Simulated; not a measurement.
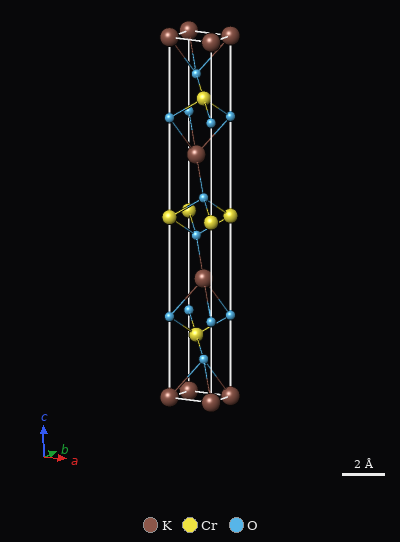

The structure (ball-and-stick view of the cell 3 times as large as that of the calculation, set on its symmetry axes, seen slightly off an axis).

**Run report: KCrO2, single-point calculation**

KCrO2 (4 atoms in the cell), computed with DFT, r2SCAN, plane waves, norm-conserving potentials, spin-polarised.

The structure derives from an entry of the Crystallography Open Database.

Input
```yaml
crystal:
  lattice:
    - [1.5138381247, 0.8740148487, 5.8702106375]
    - [-1.5138381247, 0.8740148487, 5.8702106375]
    - [0.0, -1.7480296977, 5.8702106375]
  atoms:
    - { symbol: K, position: [0.0, 0.0, 0.0] }
    - { symbol: Cr, position: [0.5, 0.5, 0.5], spin: 2.73 }
    - { symbol: O, position: [0.2239752869, 0.2239752869, 0.2239752869] }
    - { symbol: O, position: [0.7760247131, 0.7760247131, 0.7760247131] }
kpoints:
  mp_grid: { grid: [12, 12, 12] }
hamiltonian:
  xc: r2scan
  pseudopotentials: { kind: nc, accuracy: standard }
scf:
  occupations: { method: gaussian, width: 0.02 }
output:
  forces: true
  eigenvalues: true
  stress: true
magnetization:
  spin_polarized: true
```

Run as:
```bash
dft run input.yaml --threads 1 --pin off --max-ram 2560MiB --backend cpu --events-out ev --progress --plain --runs-dir out
```

Output
```
Warning: hamiltonian.xc reads the kinetic-energy density τ on the library's norm-conserving files, and those of K, Cr, O were made for PBE. This build holds files of K, Cr, O that were made for r²SCAN, which a deck under this functional can read where it names no table (hamiltonian.pseudopotentials.accuracy or source), types no xc_functional and has no exact exchange, max_exx_coeff or level of output.embedding that keeps them out. To compare such runs, type hamiltonian.pseudopotentials: {kind: paw, frozen_core: stored} on both or, where PAW refuses one, {kind: nc, accuracy: standard}
basis.fft_grid_basis auto: the FFT boxes are laid along the combinations [[1, 0, -1], [0, 1, -1], [0, 0, 1]] of the cell's own vectors, 3.028, 3.028 and 6.125 Å long. The dense box has 36×36×72 points. Along the cell's own vectors, as sized, it would have 72×72×72, 4.00 times as many. Of the 12 symmetry operations that the crystal satisfies within crystal.symmetry.tolerance (time reversal apart; of a slab, those that keep its plane) the dense box along the cell's own vectors carries 12, and the one as laid loses 8 of those. basis.fft_grid_basis: typed keeps the cell's own vectors: state it where this run's energies or levels are differenced outside the engine with another run's, or held beside a run that keeps those vectors.
Engine: dft, aarch64-unknown-linux-gnu
Pseudopotentials: kind: nc
Pseudopotential: K, nc, valence charge 9, recommended cutoff 1006.821291 eV (normal), K.nc.paw (PseudoDojo's, or run here from an input of PseudoDojo's; its table is named by hamiltonian.pseudopotentials.accuracy)
Pseudopotential: Cr, nc, valence charge 14, recommended cutoff 1278.935154 eV (normal), Cr.nc.paw (PseudoDojo's, or run here from an input of PseudoDojo's; its table is named by hamiltonian.pseudopotentials.accuracy)
Pseudopotential: O, nc, valence charge 6, recommended cutoff 1142.878222 eV (normal), O.nc.paw (PseudoDojo's, or run here from an input of PseudoDojo's; its table is named by hamiltonian.pseudopotentials.accuracy)
Functional definition: r2SCAN
  parameter k0 = 0.174
  parameter k1 = 0.065
  parameter a1 = 4.9479
  exchange = r2scan_x(k0 = k0, k1 = k1, a1 = a1)
  correlation = r2scan_c
Crystal: 4 atoms, lattice volume = 46.602 Å³
Basis set: ecut = 1278.935154 eV, 4847 PW (Γ), FFT grids on a1−a3, a2−a3, a3, exchange–correlation on 144×144×288 points (64 copies of the dense FFT grid, shifted against one another)
Bands: 23, of which v1, the nominal top of the filled ones, is band 18 counted from 1 (17 counted from 0)
Symmetry: 12 space group operations
Space group: R-3m (ITA 166), of the structure as read, at distance tolerance 3.6e-5 Å
Magnetic group: BNS 166.97 (UNI 1327), of the structure as read, at distance tolerance 3.6e-5 Å
k-points: 189 of 1728
Non-local potential: K, projectors of the file, l = 0: 2, l = 1: 2, l = 2: 2
Non-local potential: Cr, projectors of the file, l = 0: 2, l = 1: 2, l = 2: 2
Non-local potential: O, projectors of the file, l = 0: 2, l = 1: 2, l = 2: 1
Initial density: superposition of atomic densities (chi_scale 0.1, normalization cell, long waves kept (reshape's long-wave potential 0.18 eV rms))
Starting moments: Σ|m| = 2.73 μB on 1 of 4 sites
Initial wavefunctions: pseudopotential atomic-orbital guess
Functional: x = r2scan, c = r2scan; τ floored in thin density (d = 2e-4 eV/Å³)
SCF iter   1: F=—  HF=-4172.346893 eV  |F-HF|=—  |Δ(HF+E_count)|=         —  Δρ=1.24e-1 (↑1.24e-1 ↓6.42e-2)  dr2=2.89e1  dr2_τ=7.01e0  dr2_m=1.55e0  M=1.786 μB ∫|m|=2.271 μB  β_m=0.30  ethr=3.10e-3  ⟨swp⟩=10.9  Hψ=59255  notcnv=0
preconditioner: auto → Kerker (q_TF=auto, 2.601 Å⁻¹)  [metal: Δε(μ)=0.005 eV  Ē_g=13.710 eV  σ=0.020 eV  W_gap=0.13  n_scr=16 (ndim 8)  ℏωp=27.2 eV  f_vac=0.000  D(μ)=5.22/eV (n_scr^D=68)]
spin=Collinear: Kerker preconditioning applied to the charge; magnetization (m = ρ↑ − ρ↓) channel mixes plain (no charge-response kernel on spin).
SCF iter   2: F=—  HF=-4170.651939 eV  |F-HF|=—  |Δ(HF+E_count)|=    1.69e0  Δρ=7.93e-2 (↑7.93e-2 ↓4.47e-2)  dr2=2.35e0  dr2_τ=7.81e0  dr2_m=9.85e-1  M=3.000 μB ∫|m|=3.106 μB  β_m=1.00  ethr=3.10e-3  ⟨swp⟩=3.8  Hψ=21182  notcnv=0  defer=327  κ⁻¹=1.0e0(r=1)
preconditioner: auto → none  [insulator: Δε(μ)=0.214 eV  Ē_g=13.024 eV  σ=0.020 eV  W_gap=1.00  n_scr=16 (ndim 8)  ℏωp=27.2 eV  f_vac=0.000  D(μ)=0.00/eV (n_scr^D=0)  ε∞_Penn≈5.4]
spin-set hold released at iteration 2 (site moments show no strong build): the magnetisation degrees of freedom join the quasi-Newton model from the next iteration; the mixer history was kept
SCF iter   3: F=—  HF=-4171.009425 eV  |F-HF|=—  |Δ(HF+E_count)|=   3.57e-1  Δρ=3.60e-2 (↑3.60e-2 ↓2.15e-2)  dr2=8.36e-1  dr2_τ=1.28e-1  dr2_m=4.16e-2  M=3.000 μB ∫|m|=3.092 μB  β_m=1.20  ethr=3.10e-3  ⟨swp⟩=3.6  Hψ=23194  notcnv=0  defer=275  κ⁻¹=1.1e-1(r=2)
SCF iter   4: F=—  HF=-4170.923628 eV  |F-HF|=—  |Δ(HF+E_count)|=   8.58e-2  Δρ=1.96e-2 (↑1.57e-2 ↓1.96e-2)  dr2=2.56e-1  dr2_τ=6.14e-2  dr2_m=2.57e-2  M=3.000 μB ∫|m|=3.082 μB  β_m=1.20  ethr=2.39e-3  ⟨swp⟩=3.3  Hψ=16318  notcnv=0  defer=239  κ⁻¹=6.9e-3(r=3)
SCF iter   5: F=—  HF=-4170.912165 eV  |F-HF|=—  |Δ(HF+E_count)|=   1.15e-2  Δρ=1.06e-2 (↑9.22e-3 ↓1.06e-2)  dr2=8.62e-2  dr2_τ=1.80e-2  dr2_m=3.64e-3  M=3.000 μB ∫|m|=3.071 μB  β_m=1.20  ethr=7.33e-4  ⟨swp⟩=2.6  Hψ=12758  notcnv=0  defer=231  κ⁻¹=9.0e-4(r=4)
SCF iter   6: F=—  HF=-4170.905130 eV  |F-HF|=—  |Δ(HF+E_count)|=   7.03e-3  Δρ=2.70e-3 (↑2.70e-3 ↓2.67e-3)  dr2=5.37e-3  dr2_τ=7.15e-4  dr2_m=1.69e-4  M=3.000 μB ∫|m|=3.063 μB  β_m=1.20  ethr=2.46e-4  ⟨swp⟩=3.6  Hψ=16499  notcnv=0  defer=214  κ⁻¹=4.7e-5(r=5)
SCF iter   7: F=—  HF=-4170.905003 eV  |F-HF|=—  |Δ(HF+E_count)|=   1.27e-4  Δρ=1.33e-3 (↑1.33e-3 ↓1.32e-3)  dr2=1.27e-3  dr2_τ=1.45e-4  dr2_m=1.19e-5  M=3.000 μB ∫|m|=3.065 μB  β_m=1.20  ethr=1.53e-5  ⟨swp⟩=2.3  Hψ=16513  notcnv=0  defer=200  κ⁻¹=2.1e-5(r=6)
SCF iter   8: F=—  HF=-4170.905173 eV  |F-HF|=—  |Δ(HF+E_count)|=   1.69e-4  Δρ=6.18e-4 (↑6.18e-4 ↓5.35e-4)  dr2=2.75e-4  dr2_τ=1.57e-4  dr2_m=5.06e-6  M=3.000 μB ∫|m|=3.065 μB  β_m=1.20  ethr=3.63e-6  ⟨swp⟩=2.2  Hψ=15058  notcnv=0  defer=199  κ⁻¹=7.0e-6(r=7)
SCF iter   9: F=—  HF=-4170.905194 eV  |F-HF|=—  |Δ(HF+E_count)|=   2.09e-5  Δρ=2.64e-4 (↑2.64e-4 ↓2.30e-4)  dr2=5.68e-5  dr2_τ=1.22e-5  dr2_m=2.29e-6  M=3.000 μB ∫|m|=3.065 μB  β_m=1.20  ethr=7.86e-7  ⟨swp⟩=2.8  Hψ=14391  notcnv=0  defer=199  κ⁻¹=7.6e-7(r=8)
SCF iter  10: F=—  HF=-4170.905382 eV  |F-HF|=—  |Δ(HF+E_count)|=   1.88e-4  Δρ=9.12e-5 (↑9.12e-5 ↓8.17e-5)  dr2=6.60e-6  dr2_τ=7.51e-7  dr2_m=1.26e-7  M=3.000 μB ∫|m|=3.065 μB  β_m=1.20  ethr=1.62e-7  ⟨swp⟩=2.5  Hψ=13735  notcnv=0  defer=199  κ⁻¹=8.8e-7(r=8)
SCF iter  11: F=—  HF=-4170.905382 eV  |F-HF|=—  |Δ(HF+E_count)|=   1.97e-7  Δρ=4.54e-5 (↑4.54e-5 ↓4.54e-5)  dr2=9.92e-7  dr2_τ=1.33e-7  dr2_m=4.38e-9  M=3.000 μB ∫|m|=3.065 μB  β_m=1.20  ethr=1.89e-8  ⟨swp⟩=2.4  Hψ=13410  notcnv=0  defer=199  κ⁻¹=1.9e-6(r=8)
SCF iter  12: F=—  HF=-4170.905382 eV  |F-HF|=—  |Δ(HF+E_count)|=   1.60e-7  Δρ=2.33e-5 (↑2.33e-5 ↓2.31e-5)  dr2=2.31e-7  dr2_τ=4.42e-8  dr2_m=1.69e-9  M=3.000 μB ∫|m|=3.065 μB  β_m=1.20  ethr=2.83e-9  ⟨swp⟩=2.6  Hψ=13845  notcnv=0  defer=199  κ⁻¹=1.4e-6(r=8)
SCF iter  13: F=-4170.905382 eV  HF=-4170.905382 eV  |F-HF|=6.13e-9  |Δ(HF+E_count)|=   6.71e-8  Δρ=5.24e-6 (↑5.24e-6 ↓4.93e-6)  dr2=8.69e-9  dr2_τ=2.67e-9  dr2_m=3.20e-10  M=3.000 μB ∫|m|=3.065 μB  ethr=2.86e-10  ⟨swp⟩=10.0  Hψ=51328  notcnv=0
SCF 1 converged in 13 iterations: F = -4170.905382 eV  dr2 = 8.69e-9
```

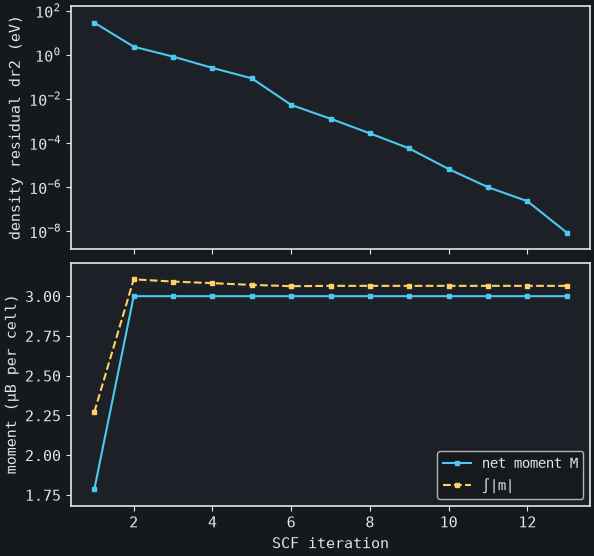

Convergence of the self-consistent field: density residual dr2 and magnetic moment against the SCF iteration. The residual falls at every step. The net moment goes from 1.8 to 3.0 μB per cell.

```
this state was not tested for a lower state beside it, because the mixer in use, unlike msr1, does not test its closes by its own steps (another_mixer; see scf.mixing.algorithm and scf.lower_state_search)
SCF converged after 13 iterations
Magnetization: 3.0000 μB (19.0000 up, 16.0000 down)
Absolute magnetization: 3.0653 μB (∫|ρ↑−ρ↓|)
Spin contamination: 0.0196 ħ² per cell (⟨S²⟩ above its minimum at these occupations)
Per-site moments (μB) at R_I (Å): [(0.0010226227729474172, 1.072861759793313), (2.4646027903396335, 0.8326141860762286), (0.01554954923007604, 0.8326141860762286), (0.015549549230076037, 0.8326141860762286)]
Free energy (F): -4170.905382 eV
Harris-Foulkes:  -4170.905382 eV  (|F-HF|=6.13e-9)
Internal energy: -4170.905382 eV  (E = F + TS)
E sigma→0 (E₀):  -4170.905382 eV
Fermi energy:    12.324985 eV
--- Per-component energies (eV) ---
  E_band       = -302.630046
  E_kinetic    = 1940.347197
  E_local      = -3594.881298  (includes V_loc(G=0)·N_el)
  E_nonlocal   = -193.384257
  E_hartree    = 1188.037283
  E_xc         = -795.593539
  E_vxc        = -894.017751  (∫ρ·V_xc dr)
  E_vtau       = 63.231290  (kinetic-family band-sum trace: ∫τ·v_τ [+ j·A + Jᵃ·Aᵃ] dr)
  E_ewald      = -2715.430768
  E_smearing   = -0.000000  (= −TS)
  E_closure    = -0.000000  (closes the sum)
  Σ components = -4170.905382   (vs F -4170.905382, Δ=0.00e0)
--- Forces (eV/Å), atoms counted from 1 ---
  atom   1  K      0.00000000     0.00000000    -0.00000000
  atom   2  Cr    -0.00000000    -0.00000000     0.00000000
  atom   3  O      0.00000000     0.00000000    -0.03609285
  atom   4  O      0.00000000    -0.00000000     0.03609285
  max |Σ_I F_I| component: 1.39e-17 eV/Å
--- Stress (GPa, compression-positive) ---
        3.876886       0.000000       0.000000
        0.000000       3.876886       0.000000
       -0.000000       0.000000       3.538951
  P = ⅓ Tr σ = 3.7642 GPa (37.642 kbar)
--- Band table (eV; the first three rows and the last of 378) ---
  k-point 0 ↑: bands = ["-65.2331", "-35.1007", "-34.9726", "-34.9726", "-20.8594", "-9.2991", "-8.3046", "-2.9451", "-2.5084", "-2.5084", "5.0609", "6.1806", "6.1806", "8.9891", "9.0925", "9.0925", "9.9882", "9.9882", "11.0687", "14.7253", "14.7253", "14.9219", "17.2013"]
  k-point 1 ↑: bands = ["-65.2321", "-35.0989", "-34.9822", "-34.9748", "-20.8307", "-9.2443", "-8.2931", "-2.9545", "-2.6619", "-2.5412", "5.1794", "6.1278", "6.2379", "8.5761", "8.8366", "8.9898", "10.1520", "10.2010", "11.1172", "14.5628", "14.7095", "15.2479", "17.4620"]
  k-point 2 ↑: bands = ["-65.2295", "-35.0942", "-35.0083", "-34.9805", "-20.7513", "-9.0900", "-8.2678", "-3.0690", "-2.9631", "-2.6293", "5.4681", "6.0015", "6.3944", "7.6367", "8.4026", "8.9734", "10.2926", "10.5022", "11.1810", "14.2012", "14.6826", "16.0155", "17.8329"]
  k-point 188 ↓: bands = ["-61.1532", "-31.0578", "-31.0578", "-31.0224", "-20.8563", "-9.4446", "-7.9297", "-3.1050", "-2.5063", "-2.5063", "6.3036", "6.7697", "6.7697", "8.2766", "9.0290", "9.0290", "14.4457", "14.4457", "15.1591", "15.4470", "16.4699", "16.4699", "18.5780"]
```

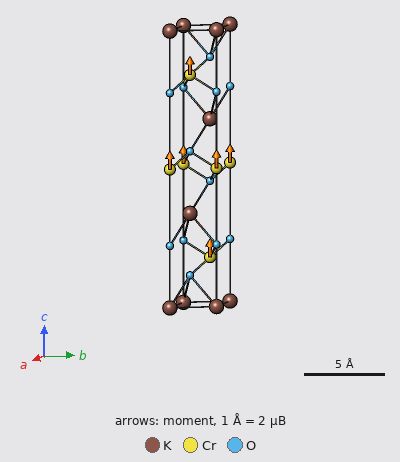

Magnetic moments of the sites as orange arrows (ball-and-stick view of the cell 3 times as large as that of the calculation, set on its symmetry axes, seen slightly off an axis); small moments hardly show. The run is collinear, so the axis drawn is arbitrary. Site moments: Cr2 (2.46 μB). They are counted near the atoms and needn't add up to the moment of the cell. Atoms are counted from 1 in the order of the input.

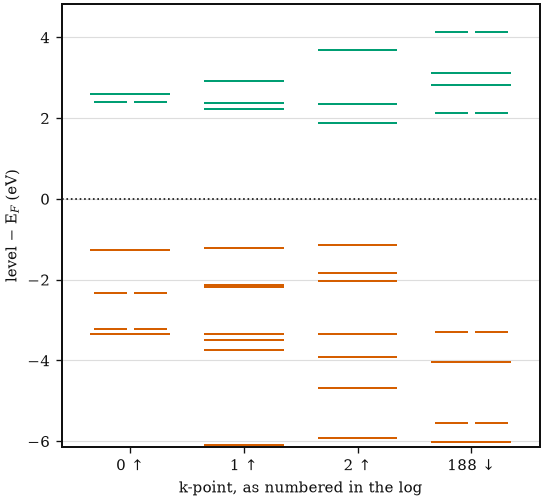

Kohn–Sham levels near the Fermi level (dotted) at the few k-points that the log prints; levels within 0.02 eV of each other stand side by side. Among these points the highest filled and lowest empty levels are 3.02 eV apart; the gap on the full mesh, 2.17 eV, has an edge at a point that isn't printed.

Summary

```json
{"quantity": "outcome", "value": "converged"}
{"quantity": "space group (tolerance 0.01 Å)", "value": "R-3m (166)"}
{"quantity": "electrons treated", "value": "35"}
{"quantity": "free energy", "value": "−4170.9054 eV"}
{"quantity": "Fermi energy", "value": "12.325 eV"}
{"quantity": "gap on the k-point mesh", "value": "2.17 eV"}
{"quantity": "net moment of the cell", "value": "3.00 μB"}
{"quantity": "integrated absolute moment", "value": "3.07 μB"}
{"quantity": "pressure", "value": "3.76 GPa"}
{"quantity": "largest force (length of the vector)", "value": "0.036 eV/Å"}
{"quantity": "hardware", "value": "1 thread of Arm Neoverse V1, 24 GiB of memory available, shared host"}
{"quantity": "wall time", "value": "3.8 min"}
{"quantity": "peak memory", "value": "1.5 GiB"}
```

Remarks

Settings chosen away from the usual ones: hamiltonian.pseudopotentials set to {"kind": "nc", "accuracy": "standard"}; basis.ecutwfc removed. Notes on the run: the state was not tested for a lower one. Semilocal DFT without U tends to delocalise the d electrons of such compounds and to underestimate the gap.
